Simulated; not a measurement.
**Run report: Mg6BrO6, single-point calculation (part 1 of 2)**

System: Mg6BrO6 (slab, 26 atoms in the cell).
Method: DFT PBE+D3(BJ), scalar-relativistic, plane waves, PAW, no spin polarisation.

The structure derives from an entry of the Crystallography Open Database. It belongs to a series of runs on one base structure; here: the whole at its places in the relaxed adsorbed structure. Figures and captions count atoms from 1; the log counts them from 0 in places.

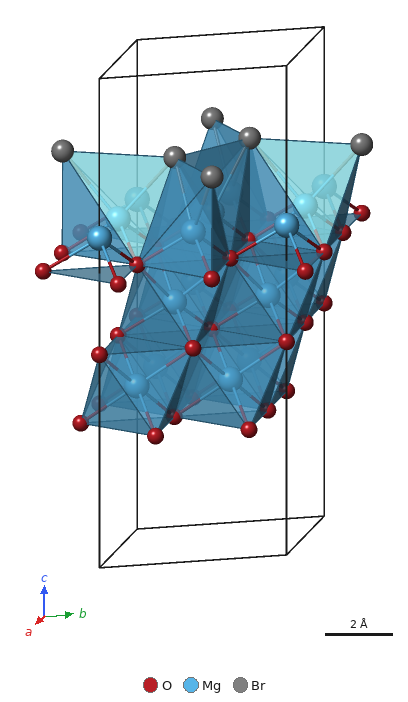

Fig. 1: The input geometry (polyhedral view of the cell of the calculation, with the vacuum cut short, seen slightly off an axis; polyhedra are completed across the faces of the cell). An atom can appear more than once, as a periodic image.

### Summary

```csv
quantity,value
outcome,converged
electrons treated,206
free energy,−35484.8656 eV
"work function, top face",3.84 eV
"work function, bottom face",10.05 eV
Fermi energy,−0.586 eV
gap on the k-point mesh,none (metallic)
work function (upper face),3.84 eV
largest force (length of the vector),3.210 eV/Å
hardware,"4 threads of Arm Neoverse V2, 24 GiB of memory available, shared host"
wall time,44 s (CPU time 2.7 min)
peak memory,1.9 GiB
```

### The input
```yaml
crystal:
  lattice:
    - [5.9506164706, 0.0, 0.0]
    - [-2.9753082353, 5.1533850317, 0.0]
    - [0.0, 0.0, 24.0733225033]
  atoms:
    - { symbol: O, position: [0.1666666667, 0.3333333333, 0.332318067] }
    - { symbol: O, position: [0.1666666667, 0.8333333333, 0.332318067] }
    - { symbol: O, position: [0.6666666667, 0.3333333333, 0.332318067] }
    - { symbol: O, position: [0.6666666667, 0.8333333333, 0.332318067] }
    - { symbol: Mg, position: [0.3333333333, 0.1666666667, 0.3827749368] }
    - { symbol: Mg, position: [0.3333333333, 0.6666666667, 0.3827749368] }
    - { symbol: Mg, position: [0.8333333333, 0.1666666667, 0.3827749368] }
    - { symbol: Mg, position: [0.8333333333, 0.6666666667, 0.3827749368] }
    - { symbol: O, position: [0.5, 0.5, 0.4332318067] }
    - { symbol: O, position: [0.5, 0.0, 0.4332318067] }
    - { symbol: O, position: [0.0, 0.5, 0.4332318067] }
    - { symbol: O, position: [0.0, 0.0, 0.4332318067] }
    - { symbol: Mg, position: [0.6665690738, 0.3334464356, 0.4788574714] }
    - { symbol: Mg, position: [0.6659522201, 0.8331417432, 0.47886306] }
    - { symbol: Mg, position: [0.1668780981, 0.3340656976, 0.4788620716] }
    - { symbol: Mg, position: [0.166901108, 0.8331345706, 0.4788761586] }
    - { symbol: O, position: [0.8320809826, 0.6653422079, 0.5368994244] }
    - { symbol: O, position: [0.8319753318, 0.1681497194, 0.5367620736] }
    - { symbol: O, position: [0.3329197181, 0.6672003068, 0.5353971061] }
    - { symbol: O, position: [0.3347557271, 0.1680106105, 0.5368966493] }
    - { symbol: Mg, position: [0.0006725037, 0.5009326854, 0.5818773792] }
    - { symbol: Mg, position: [-0.0004762575, 0.0006572822, 0.5818687184] }
    - { symbol: Mg, position: [0.4986039113, 0.5014562524, 0.5819232389] }
    - { symbol: Mg, position: [0.4992439879, -0.0005155681, 0.5818866527] }
    - { symbol: Br, position: [0.3314233223, 0.668771011, 0.6652895716] }
    - { symbol: Br, position: [-0.3347033986, 0.3349366314, 0.6627609771] }
basis:
  ecutwfc: 420
kpoints:
  mp_grid: { grid: [3, 3, 1] }
hamiltonian:
  xc: pbe
  dispersion: d3bj
scf:
  occupations: { method: gaussian, width: 0.05 }
output:
  forces: true
  eigenvalues: true
  write_density: true
  volumetric_format: npy
efield:
  axis: 3
  dipole_correction: true
  ramp_width: 0.04
```

Run as:
```bash
dft run input.yaml --threads 4 --pin off --max-ram 10240MiB --backend cpu --events-out ev --progress --plain --runs-dir out
```

### Log
```
Engine: dft, aarch64-unknown-linux-gnu
Pseudopotentials: kind: paw
Pseudopotential: O, paw, valence charge 6, recommended cutoff 420 eV (normal), O.paw
Pseudopotential: Mg, paw, valence charge 10, recommended cutoff 420 eV (normal), Mg.paw
Pseudopotential: Br, paw, valence charge 7, recommended cutoff 420 eV (normal), Br.paw
Functional definition: PBE
  parameter kappa = 0.804
  parameter beta = 0.06672455060314922
  exchange = pbe_x(kappa = kappa, mu = beta*pi^2/3)
  correlation = pbe_c(beta = beta)
Crystal: 26 atoms, lattice volume = 738.228 Å³
Basis set: ecut = 420 eV, 14349 PW (Γ), exchange–correlation on 80×80×324 points (8 copies of the dense FFT grid, shifted against one another)
Bands: 129, of which v1, the nominal top of the filled ones, is band 103 counted from 1 (102 counted from 0)
Symmetry: 1 space group operations
Space group: P1 (ITA 1), of the structure as read, at distance tolerance 9.0e-5 Å
k-points: 5 of 9 (time reversal used)
Non-local potential: O, projectors of the file, l = 0: 2, l = 1: 2, l = 2: 1
Non-local potential: Mg, projectors of the file, l = 0: 3, l = 1: 2, l = 2: 1
Non-local potential: Br, projectors of the file, l = 0: 2, l = 1: 2, l = 2: 2
PAW form: soft (Blöchl's): semilocal exchange-correlation on the pseudo side does not see the compensation charge
PAW one-centre angular grid: O, 110 points (default); XC on 64 Gauss nodes
PAW one-centre angular grid: Mg, 110 points (default); XC on 64 Gauss nodes
PAW one-centre angular grid: Br, 110 points (default); XC on 64 Gauss nodes
Initial density: superposition of atomic densities (neutral atoms: chi_scale 0, normalization atom), corrected by the library's trained network
Initial wavefunctions: pseudopotential atomic-orbital guess
Functional: x = pbe(κ = 0.804, μ = 0.2195149727645171), c = pbe(β = 0.06672455060314922)
SCF iter   1: F=—  HF=-35486.471890 eV  |F-HF|=—  |Δ(HF+E_count)|=         —  Δρ=1.59e-2  dr2=2.32e1  ethr=1.77e-3  p=0.734 e·Å  D=1.80e-1 V/Å  ΔV_dip=-4.33 eV  dr2_dipole=1.04e1  V_vac-E_F(+/−)=5.51/9.84 eV  ⟨swp⟩=11.0  Hψ=3575  notcnv=0  defer=63
efield: sawtooth ramp at fractional position 0.9788 (placed from the atoms, in the widest stretch of the axis that holds none; the zero of the levels goes with the place), width 0.0400; the density the first Hamiltonian is built on has a dipole p = 0.734 e·Å; the dipole correction subtracts the counter field D = 1.80e-1 V/Å, which shifts the + side's vacuum level by -4.33 eV against the − side's; the planar-averaged density in the ramp window peaks in size at 1.5e-5 e/Å³
preconditioner: auto → LDOS  [insulator: Δε(μ)=0.258 eV  Ē_g=13.283 eV  σ=0.050 eV  W_gap=0.83  n_scr=136 (ndim 8)  ℏωp=14.3 eV  f_vac=0.570  D(μ)=9.43/eV (n_scr^D=52)  ε∞_Penn≈2.2  β→1.0]
SCF iter   2: F=—  HF=-36667.658206 eV  |F-HF|=—  |Δ(HF+E_count)|=    1.18e3  Δρ=4.00e-1  dr2=3.00e4  ethr=1.77e-3  p=7.694 e·Å  D=1.89e0 V/Å  ΔV_dip=-45.40 eV  dr2_dipole=2.84e4  V_vac-E_F(+/−)=-9.08/36.32 eV  ⟨swp⟩=28.2  Hψ=10616  notcnv=0  defer=115  recentre
SCF iter   3: F=—  HF=-35485.483359 eV  |F-HF|=—  |Δ(HF+E_count)|=    1.18e3  Δρ=1.10e-2  dr2=1.44e1  ethr=1.77e-3  p=0.839 e·Å  D=2.06e-1 V/Å  ΔV_dip=-4.95 eV  dr2_dipole=6.68e0  V_vac-E_F(+/−)=4.78/9.73 eV  ⟨swp⟩=10.6  Hψ=4169  notcnv=0  defer=102
SCF iter   4: F=—  HF=-35485.181984 eV  |F-HF|=—  |Δ(HF+E_count)|=   3.01e-1  Δρ=1.46e-2  dr2=8.88e0  ethr=1.77e-3  p=0.805 e·Å  D=1.97e-1 V/Å  ΔV_dip=-4.75 eV  dr2_dipole=2.63e0  V_vac-E_F(+/−)=5.11/9.87 eV  ⟨swp⟩=3.8  Hψ=781  notcnv=0  defer=101
SCF iter   5: F=—  HF=-35485.256711 eV  |F-HF|=—  |Δ(HF+E_count)|=   7.47e-2  Δρ=1.13e-2  dr2=1.28e1  ethr=1.77e-3  p=0.727 e·Å  D=1.78e-1 V/Å  ΔV_dip=-4.29 eV  dr2_dipole=6.48e0  V_vac-E_F(+/−)=5.57/9.87 eV  ⟨swp⟩=2.8  Hψ=759  notcnv=0  defer=99
SCF iter   6: F=—  HF=-35484.926352 eV  |F-HF|=—  |Δ(HF+E_count)|=   3.30e-1  Δρ=1.24e-3  dr2=3.67e-1  ethr=1.77e-3  p=0.717 e·Å  D=1.76e-1 V/Å  ΔV_dip=-4.23 eV  dr2_dipole=3.24e-1  V_vac-E_F(+/−)=5.72/9.97 eV  ⟨swp⟩=1.8  Hψ=553  notcnv=0  defer=98
SCF iter   7: F=—  HF=-35484.977009 eV  |F-HF|=—  |Δ(HF+E_count)|=   5.07e-2  Δρ=1.17e-2  dr2=7.59e0  ethr=1.78e-4  p=0.735 e·Å  D=1.80e-1 V/Å  ΔV_dip=-4.34 eV  dr2_dipole=2.33e0  V_vac-E_F(+/−)=5.71/10.06 eV  ⟨swp⟩=3.8  Hψ=874  notcnv=0  defer=104  recentre
SCF iter   8: F=—  HF=-35484.915579 eV  |F-HF|=—  |Δ(HF+E_count)|=   6.14e-2  Δρ=3.40e-3  dr2=1.34e0  ethr=1.78e-4  p=0.742 e·Å  D=1.82e-1 V/Å  ΔV_dip=-4.38 eV  dr2_dipole=9.12e-1  V_vac-E_F(+/−)=5.61/10.00 eV  ⟨swp⟩=2.8  Hψ=562  notcnv=0  defer=99
SCF iter   9: F=—  HF=-35484.932580 eV  |F-HF|=—  |Δ(HF+E_count)|=   1.70e-2  Δρ=9.64e-3  dr2=5.58e0  ethr=1.78e-4  p=0.788 e·Å  D=1.93e-1 V/Å  ΔV_dip=-4.65 eV  dr2_dipole=1.75e0  V_vac-E_F(+/−)=5.42/10.08 eV  ⟨swp⟩=4.0  Hψ=695  notcnv=0  defer=100  recentre
SCF iter  10: F=—  HF=-35484.978605 eV  |F-HF|=—  |Δ(HF+E_count)|=   4.60e-2  Δρ=1.08e-2  dr2=8.65e0  ethr=1.78e-4  p=0.763 e·Å  D=1.87e-1 V/Å  ΔV_dip=-4.50 eV  dr2_dipole=4.39e0  V_vac-E_F(+/−)=5.49/10.00 eV  ⟨swp⟩=2.2  Hψ=671  notcnv=0  defer=99
SCF iter  11: F=—  HF=-35484.974862 eV  |F-HF|=—  |Δ(HF+E_count)|=   3.74e-3  Δρ=1.15e-2  dr2=9.27e0  ethr=1.78e-4  p=0.812 e·Å  D=1.99e-1 V/Å  ΔV_dip=-4.79 eV  dr2_dipole=4.51e0  V_vac-E_F(+/−)=5.21/10.01 eV  ⟨swp⟩=8.6  Hψ=1213  notcnv=0  defer=99
SCF iter  12: F=—  HF=-35485.022618 eV  |F-HF|=—  |Δ(HF+E_count)|=   4.78e-2  Δρ=1.35e-2  dr2=1.21e1  ethr=1.78e-4  p=0.904 e·Å  D=2.22e-1 V/Å  ΔV_dip=-5.33 eV  dr2_dipole=5.47e0  V_vac-E_F(+/−)=4.66/10.00 eV  ⟨swp⟩=4.2  Hψ=674  notcnv=0  defer=100
SCF iter  13: F=—  HF=-35484.878956 eV  |F-HF|=—  |Δ(HF+E_count)|=   1.44e-1  Δρ=5.72e-3  dr2=1.92e0  ethr=1.78e-4  p=1.032 e·Å  D=2.53e-1 V/Å  ΔV_dip=-6.09 eV  dr2_dipole=8.27e-1  V_vac-E_F(+/−)=3.92/10.01 eV  ⟨swp⟩=4.4  Hψ=660  notcnv=0  defer=100
SCF iter  14: F=—  HF=-35484.875999 eV  |F-HF|=—  |Δ(HF+E_count)|=   2.96e-3  Δρ=5.04e-3  dr2=1.91e0  ethr=1.78e-4  p=1.056 e·Å  D=2.59e-1 V/Å  ΔV_dip=-6.23 eV  dr2_dipole=8.06e-1  V_vac-E_F(+/−)=3.83/10.06 eV  ⟨swp⟩=2.8  Hψ=723  notcnv=0  defer=99
SCF iter  15: F=—  HF=-35484.865581 eV  |F-HF|=—  |Δ(HF+E_count)|=   1.04e-2  Δρ=1.10e-3  dr2=1.05e-1  ethr=1.78e-4  p=1.049 e·Å  D=2.57e-1 V/Å  ΔV_dip=-6.19 eV  dr2_dipole=4.22e-2  V_vac-E_F(+/−)=3.86/10.05 eV  ⟨swp⟩=2.4  Hψ=592  notcnv=0  defer=97
SCF iter  16: F=—  HF=-35484.865055 eV  |F-HF|=—  |Δ(HF+E_count)|=   5.26e-4  Δρ=3.86e-4  dr2=1.06e-2  ethr=5.10e-5  p=1.049 e·Å  D=2.57e-1 V/Å  ΔV_dip=-6.19 eV  dr2_dipole=3.70e-3  V_vac-E_F(+/−)=3.86/10.05 eV  ⟨swp⟩=2.6  Hψ=635  notcnv=0  defer=97
SCF iter  17: F=—  HF=-35484.865132 eV  |F-HF|=—  |Δ(HF+E_count)|=   7.71e-5  Δρ=1.60e-4  dr2=3.04e-4  ethr=5.13e-6  p=1.050 e·Å  D=2.57e-1 V/Å  ΔV_dip=-6.20 eV  dr2_dipole=7.44e-6  V_vac-E_F(+/−)=3.85/10.05 eV  ⟨swp⟩=2.2  Hψ=662  notcnv=0  defer=96
SCF iter  18: F=—  HF=-35484.865217 eV  |F-HF|=—  |Δ(HF+E_count)|=   8.52e-5  Δρ=1.46e-4  dr2=1.89e-3  ethr=1.48e-7  p=1.050 e·Å  D=2.57e-1 V/Å  ΔV_dip=-6.20 eV  dr2_dipole=8.67e-4  V_vac-E_F(+/−)=3.85/10.05 eV  ⟨swp⟩=3.0  Hψ=864  notcnv=0  defer=97
SCF iter  19: F=—  HF=-35484.865211 eV  |F-HF|=—  |Δ(HF+E_count)|=   6.49e-6  Δρ=1.20e-4  dr2=8.84e-4  ethr=1.48e-7  p=1.051 e·Å  D=2.58e-1 V/Å  ΔV_dip=-6.20 eV  dr2_dipole=4.01e-4  V_vac-E_F(+/−)=3.85/10.05 eV  ⟨swp⟩=2.4  Hψ=633  notcnv=0  defer=96
SCF iter  20: F=—  HF=-35484.865204 eV  |F-HF|=—  |Δ(HF+E_count)|=   6.71e-6  Δρ=4.40e-5  dr2=2.50e-5  ethr=1.48e-7  p=1.051 e·Å  D=2.58e-1 V/Å  ΔV_dip=-6.20 eV  dr2_dipole=8.17e-7  V_vac-E_F(+/−)=3.85/10.05 eV  ⟨swp⟩=2.0  Hψ=593  notcnv=0  defer=96
SCF iter  21: F=—  HF=-35484.865552 eV  |F-HF|=—  |Δ(HF+E_count)|=   3.48e-4  Δρ=3.85e-5  dr2=1.06e-5  ethr=1.21e-8  p=1.051 e·Å  D=2.58e-1 V/Å  ΔV_dip=-6.20 eV  dr2_dipole=1.01e-6  V_vac-E_F(+/−)=3.84/10.05 eV  ⟨swp⟩=3.0  Hψ=930  notcnv=0  defer=96
SCF iter  22: F=—  HF=-35484.865554 eV  |F-HF|=—  |Δ(HF+E_count)|=   1.52e-6  Δρ=1.79e-5  dr2=4.67e-6  ethr=5.15e-9  p=1.051 e·Å  D=2.58e-1 V/Å  ΔV_dip=-6.20 eV  dr2_dipole=1.14e-6  V_vac-E_F(+/−)=3.84/10.05 eV  ⟨swp⟩=2.4  Hψ=740  notcnv=0  defer=96
SCF iter  23: F=—  HF=-35484.865556 eV  |F-HF|=—  |Δ(HF+E_count)|=   2.50e-6  Δρ=6.50e-6  dr2=5.56e-7  ethr=2.27e-9  p=1.051 e·Å  D=2.58e-1 V/Å  ΔV_dip=-6.20 eV  dr2_dipole=6.23e-8  V_vac-E_F(+/−)=3.84/10.05 eV  ⟨swp⟩=2.8  Hψ=809  notcnv=0  defer=96
SCF iter  24: F=—  HF=-35484.865556 eV  |F-HF|=—  |Δ(HF+E_count)|=   2.67e-7  Δρ=4.60e-6  dr2=2.68e-7  ethr=2.70e-10  p=1.051 e·Å  D=2.58e-1 V/Å  ΔV_dip=-6.20 eV  dr2_dipole=1.03e-8  V_vac-E_F(+/−)=3.84/10.05 eV  ⟨swp⟩=2.8  Hψ=919  notcnv=0  defer=95
SCF iter  25: F=—  HF=-35484.865556 eV  |F-HF|=—  |Δ(HF+E_count)|=   1.12e-7  Δρ=3.12e-6  dr2=1.37e-7  ethr=1.30e-10  p=1.051 e·Å  D=2.58e-1 V/Å  ΔV_dip=-6.20 eV  dr2_dipole=1.97e-8  V_vac-E_F(+/−)=3.84/10.05 eV  ⟨swp⟩=3.0  Hψ=881  notcnv=0  defer=95
SCF iter  26: F=-35484.865557 eV  HF=-35484.865557 eV  |F-HF|=1.44e-7  |Δ(HF+E_count)|=   1.24e-7  Δρ=2.55e-6  dr2=7.94e-8  ethr=4.85e-11  p=1.051 e·Å  D=2.58e-1 V/Å  ΔV_dip=-6.20 eV  dr2_dipole=1.02e-8  V_vac-E_F(+/−)=3.84/10.05 eV  ⟨swp⟩=29.8  Hψ=5338  notcnv=0
SCF 1 converged in 26 iterations: F = -35484.865557 eV  dr2 = 7.94e-8
  greatest PAW one-centre occupation: 1.000 electrons in one spin orbital (limit 2), on the Mg atom at site 12 (counted from 0), in its partial waves of l = 0
```

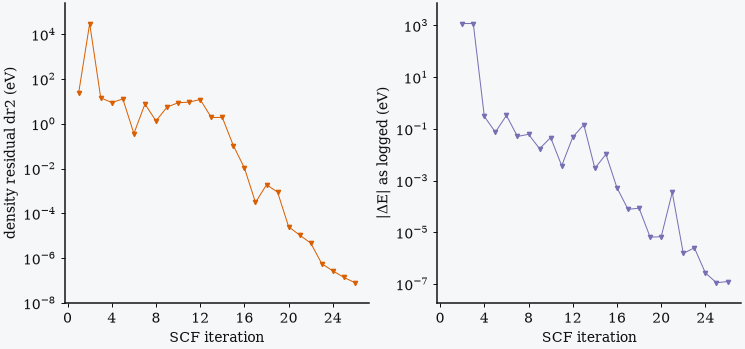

Fig. 2: Convergence of the self-consistent field: density residual dr2 and size of the energy change against the SCF iteration. The residual falls unevenly and jumps up by a factor of two or more 4 times on the way down.

```
SCF converged after 26 iterations
Free energy (F): -35484.865557 eV
Harris-Foulkes:  -35484.865557 eV  (|F-HF|=1.44e-7)
Internal energy: -35484.832815 eV  (E = F + TS)
E sigma→0 (E₀):  -35484.849186 eV
Entropy (-TS):   -0.032742 eV (-1.259 meV/atom)
Fermi energy:    -0.585539 eV
Dipole field:    D = 0.257636 V/Å  (p = 1.051078 e·Å, saw-weighted, corrected)
Work function:   Φ+ = 3.8448 eV   Φ− = 10.0470 eV
Levels:          The Fermi level and band energies are counted from a zero that moves with the ramp; work functions are not
--- Per-component energies (eV) ---
  E_band       = -5769.223602
  E_kinetic    = 3310.152171
  E_local      = -241798.479532  (includes V_loc(G=0)·N_el)
  E_nonlocal   = 1859.646624
  E_hartree    = 116704.920478
  E_xc         = -1780.287258
  E_vxc        = -1809.636539  (∫ρ·V_xc dr)
  E_paw        = -9889.465775  (= ΣΔE_a)
  E_vpaw       = -768.835846  (= ΣTr[D̂ρ^β])
  E_aug_tail   = 0.029263  (compensation charges beyond the density's cutoff)
  E_efield     = 0.135398  (sawtooth field / dipole correction)
  E_vefield    = 27.976777  (∫n·V_field dr)
  E_ewald      = 96114.296651
  E_disp       = -5.780834  (pairwise vdW)
  E_smearing   = -0.032742  (= −TS)
  E_closure    = 0.000000  (closes the sum)
  Σ components = -35484.865557   (vs F -35484.865557, Δ=0.00e0)
```
